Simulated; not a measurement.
**Run report: Si4C5, geometry relaxation (part 1 of 3)**

System: Si4C5 (slab, 9 atoms in the cell).
Method: DFT LDA, scalar-relativistic, plane waves, PAW, PAW set soft_1, spin-polarised.

The structure derives from an entry of the Crystallography Open Database. The input holds or restrains some coordinates. Forces given for the steps count only the free coordinates. Figures and captions count atoms from 1; the log counts them from 0 in places.

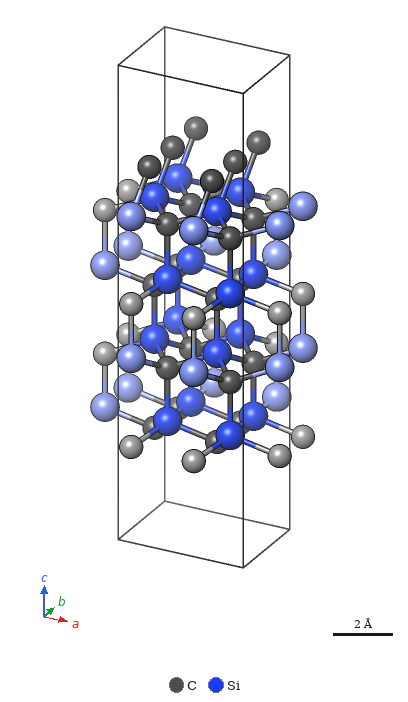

**Figure 1.** The structure as given in the input (ball-and-stick view of the 2 × 2 repeat of the cell, with the vacuum cut short, seen slightly off an axis; neighbours outside the cell are drawn fainter). An atom can appear more than once, as a periodic image. Near neighbours in the periodic cell (some may lie outside the picture): C has 3 Si at 1.87 Å; Si has 4 C at 1.83 to 1.95 Å; C has 4 Si at 1.85 to 1.95 Å; C has 1 Si at 1.83 Å.

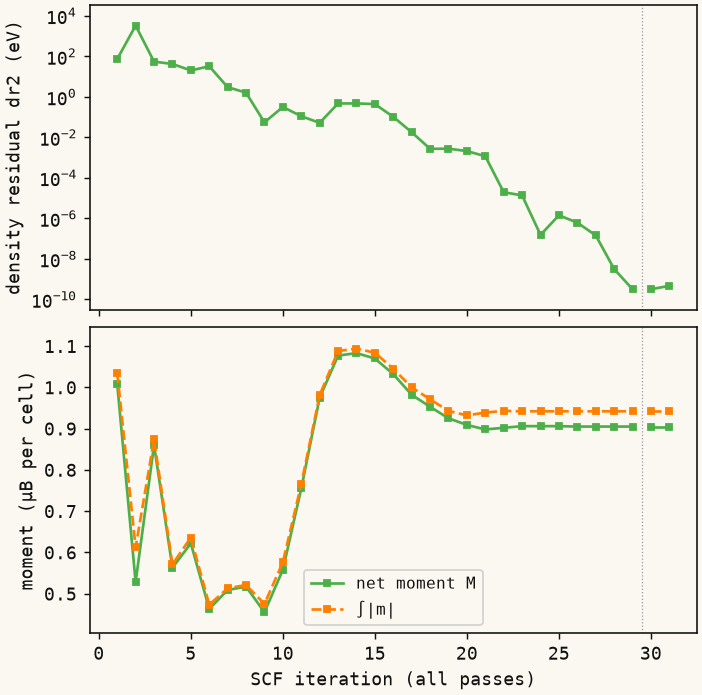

**Figure 2.** Convergence of the self-consistent field: density residual dr2 and magnetic moment against the SCF iteration. The dotted lines part the SCF passes of the relaxation: geometry steps, rejected trials and re-solves on a re-selected basis. The passes take 29 and 2 iterations. The net moment goes from 1.0 to 0.9 μB per cell.

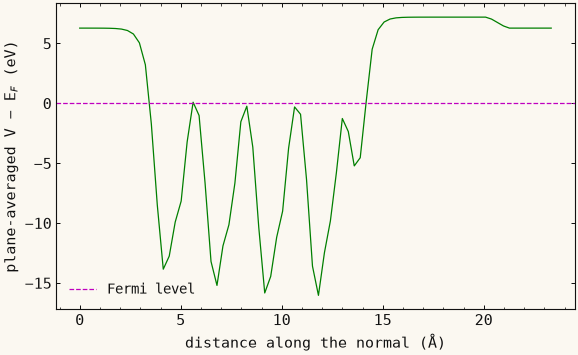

**Figure 3.** Plane average of the electrostatic potential energy of an electron across the cell, from the Fermi level. The vacuum level lies 7.20 eV above the Fermi level on the upper side and 6.28 eV on the lower.

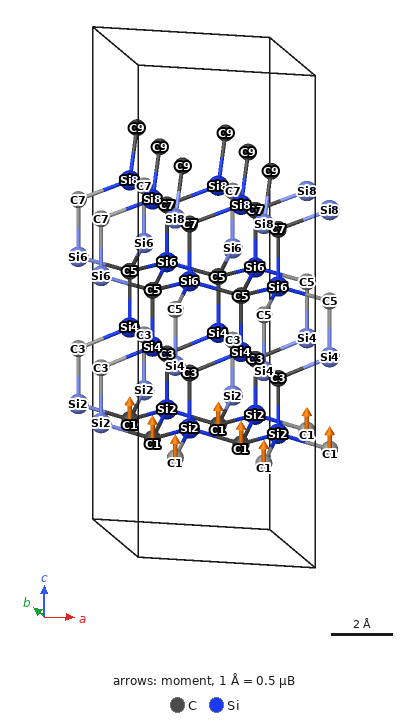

**Figure 4.** Magnetic moments of the sites as orange arrows (ball-and-stick view of the 2 × 2 repeat of the cell, with the vacuum cut short, seen slightly off an axis; neighbours outside the cell are drawn fainter; atoms are numbered from 1 in the order of the input); small moments hardly show. The run is collinear, so the axis drawn is arbitrary. Site moments: C1 (0.40 μB); C3 (0.06 μB). They are counted near the atoms and needn't add up to the moment of the cell.

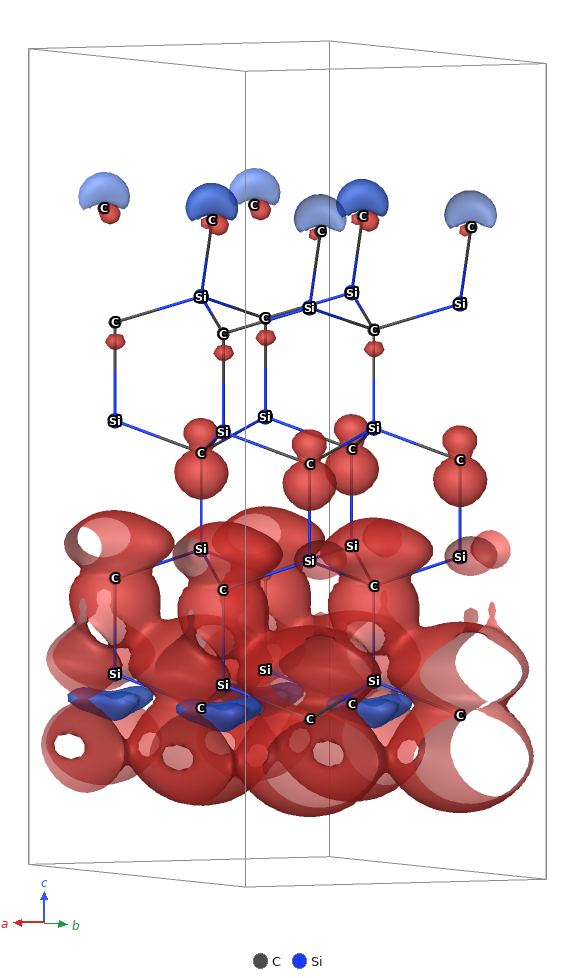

**Figure 5.** Isosurfaces of the spin density (up minus down) at +0.005 (red) and −0.005 e/Å³ (blue), seen at an oblique angle. Sticks mark near contacts. The spin density sits on C: +0.4 μB in one cell of 9 atoms: a single local moment. The cell of the calculation (9 atoms) carries 0.9 μB net. The fields are those of the smooth PAW valence density.

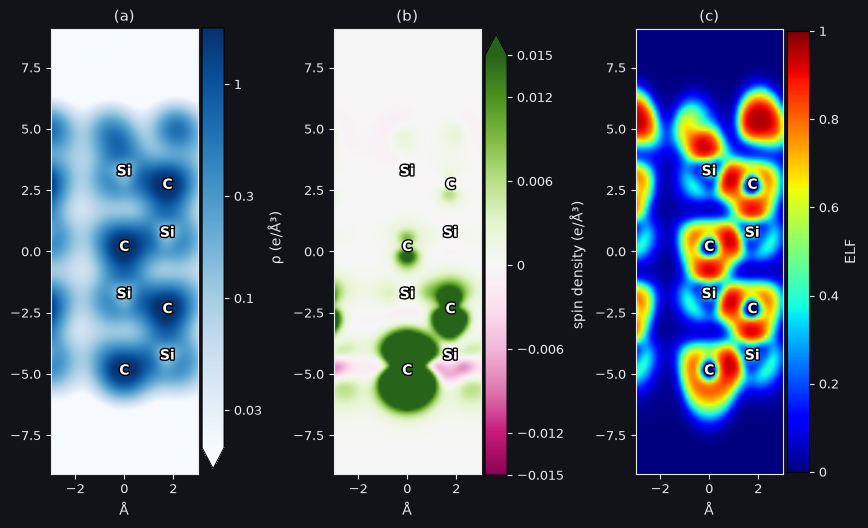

**Figure 6.** (a) valence charge density (pseudo); (b) spin density; (c) ELF on the (110) plane of the calculation cell, a cut from vacuum to vacuum. The section cuts through C and Si sites. Si–C (1.95 Å): ρ at the midpoint is about 0.77 e/Å³; the ELF peaks at about 0.90 between the atoms (a covalent bond). The density dies away to nearly zero in the vacuum. The spin density sits on C: +0.4 μB in one cell of 9 atoms: a single local moment. The cell of the calculation (9 atoms) carries 0.9 μB net.

The input that produced these results follows, with the program's output.

## Input file
```yaml
crystal:
  lattice:
    - [3.0563072983, 0.0, 0.0]
    - [-1.5281536492, 2.6468397621, 0.0]
    - [0.0, 0.0, 23.6378374631]
  atoms:
    - { symbol: C, position: [0.3333333333, 0.6666666667, 0.1692202176] }
    - { symbol: Si, position: [0.6666666667, 0.3333333333, 0.1955786881] }
    - { symbol: C, position: [0.6666666667, 0.3333333333, 0.2753282571] }
    - { symbol: Si, position: [0.3333333333, 0.6666666667, 0.3016867276] }
    - { symbol: C, position: [0.3333333333, 0.6666666667, 0.3826369403] }
    - { symbol: Si, position: [0.6666666667, 0.3333333333, 0.4074705945] }
    - { symbol: C, position: [0.6666666667, 0.3333333333, 0.4898183375] }
    - { symbol: Si, position: [0.3333333333, 0.6666666667, 0.5134918743] }
    - { symbol: C, position: [0.5, 1.0, 0.5814276422], spin: 2.0 }
basis:
  ecutwfc: 420
kpoints:
  mp_grid: { grid: [9, 9, 1] }
hamiltonian:
  xc: lda
  pseudopotentials: { kind: paw, paw: { folder: soft_1 } }
scf:
  occupations: { method: gaussian, width: 0.05 }
output:
  forces: true
  eigenvalues: true
  populations: true
  write_density: true
  write_potential: true
  elf: true
  volumetric_format: npy
magnetization:
  spin_polarized: true
relax:
  adjacent_minimum: "off"
  f_tol: 0.025
  max_steps: 16
  constraints: [{ sites: [0, 1, 2, 3, 4, 5, 6, 7] }, { sites: [8], fix: xy }]
efield:
  axis: 3
  dipole_correction: true
  ramp_width: 0.04
```

Run as:
```bash
dft run input.yaml --threads 1 --pin off --max-ram 3072MiB --backend cpu --events-out ev --progress --plain --runs-dir out
```

## Output
```
Warning: [file] the record states the generating functional pbe (its physics header spells it `PBE`), which answers neither for hamiltonian.xc's functional nor for the lda family's — results may be inconsistent (PPs are generated against a specific XC)
Warning: [file] the record states the generating functional pbe (its physics header spells it `PBE`), which answers neither for hamiltonian.xc's functional nor for the lda family's — results may be inconsistent (PPs are generated against a specific XC)
Engine: dft, x86_64-unknown-linux-gnu
Pseudopotentials: kind: paw
Pseudopotential: C, paw, valence charge 4, recommended cutoff 420 eV (normal), [file]
Pseudopotential: Si, paw, valence charge 4, recommended cutoff 420 eV (normal), [file]
Functional definition: SPW92
  exchange = slater_x
  correlation = pw_c
Crystal: 9 atoms, lattice volume = 191.220 Å³
Basis set: ecut = 420 eV, 3703 PW (Γ)
Bands: 28, of which v1, the nominal top of the filled ones, is band 18 counted from 1 (17 counted from 0)
Symmetry: 2 space group operations
k-points: 25 of 81 (time reversal used)
Non-local potential: C, projectors of the file, l = 0: 2, l = 1: 2, l = 2: 1
Non-local potential: Si, projectors of the file, l = 0: 2, l = 1: 2, l = 2: 1
PAW form: soft (Blöchl's): semilocal exchange-correlation on the pseudo side does not see the compensation charge
PAW frozen core: C, regenerated for the run's functional, and the local potential with it (the file was generated under x = pbe(κ = 0.804, μ = 0.2195149727645171), c = pbe(β = 0.06672455060314922))
PAW frozen core: Si, regenerated for the run's functional, and the local potential with it (the file was generated under x = pbe(κ = 0.804, μ = 0.2195149727645171), c = pbe(β = 0.06672455060314922))
PAW one-centre angular grid: C, 110 points (default); XC on 64 Gauss nodes
PAW one-centre angular grid: Si, 110 points (default); XC on 64 Gauss nodes
Initial density: superposition of atomic densities (neutral atoms: chi_scale 0, normalization atom)
Starting moments: Σ|m| = 2 μB on 1 of 9 sites
Initial wavefunctions: pseudopotential atomic-orbital guess
Functional: x = slater, c = lda
```

Run time: the LDA relaxation behind this (9 atoms in its input) needed 2.3 min of wall time on one thread of AMD EPYC 7R43 (Zen 3), with a peak memory of 0.55 GiB. The host was shared, so the time is rough. The program was a development build.
